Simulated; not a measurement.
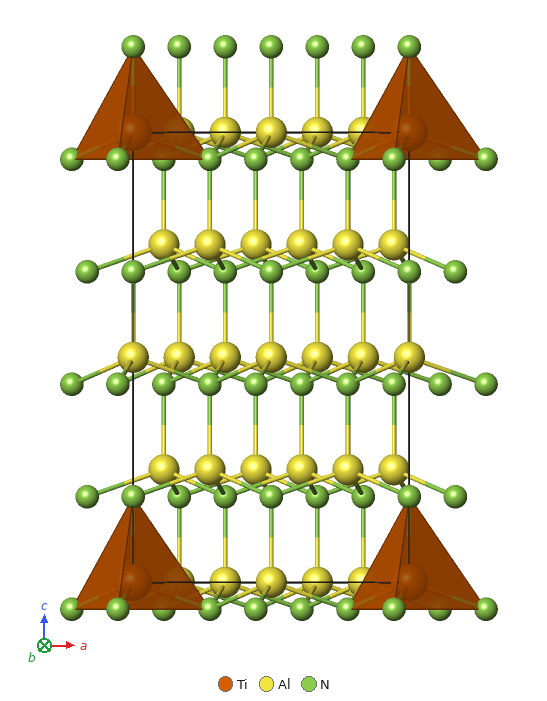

The image is a polyhedral drawing of a crystal, viewed along the b axis. The cell (the run's own, in a reduced setting) is outlined; an atom on or near a face, edge or corner is repeated at each equivalent position. Some neighbours outside the box are added.

The cell measures a = 6.226 Å, b = 8.236 Å, c = 9.962 Å, α = 90.00°, β = 90.00°, γ = 100.89°.

Bonding distances used: Al–N up to 2.38 Å, N–Ti up to 3.00 Å (cut-off distances).

The composition is TiAl23N24.

> What lies around Ti?

Four N in a tetrahedral arrangement at about 1.9 Å. Not all metal-metal contacts are counted.

> Describe the environment of the Al atoms.

Four N in a tetrahedral arrangement at about 1.9 Å. Not all metal-metal contacts are counted.

> Does the bonding give isolated units, chains, sheets or a framework?

The bonds build a three-dimensional framework.

> Which coordination polyhedra are shown, and how do they join?

The polyhedra are TiN4 tetrahedra; they share no atoms with one another.

It goes back to a structure as deposited in the Crystallography Open Database, repeated into a supercell with a point defect put in. Earlier steps of the study may have refined or changed the cell and positions. It was run through an electronic-structure code as a DFT input.

At this level of theory the cell isn't at rest (compressed, at 6 GPa and force components up to 2.3 eV/Å), so its distances can differ from those at equilibrium, the more so the softer the solid.

The run behind this (48 atoms in its input) took 85 s on 4 threads of Intel Xeon 6975P-C (Granite Rapids), with a peak memory of 2.7 GiB. The command was `dft run input.yaml --threads 4 --pin off --max-ram 8192MiB --backend cpu --events-out ev --progress --plain --runs-dir out`. The host was shared, and the program was a development build.
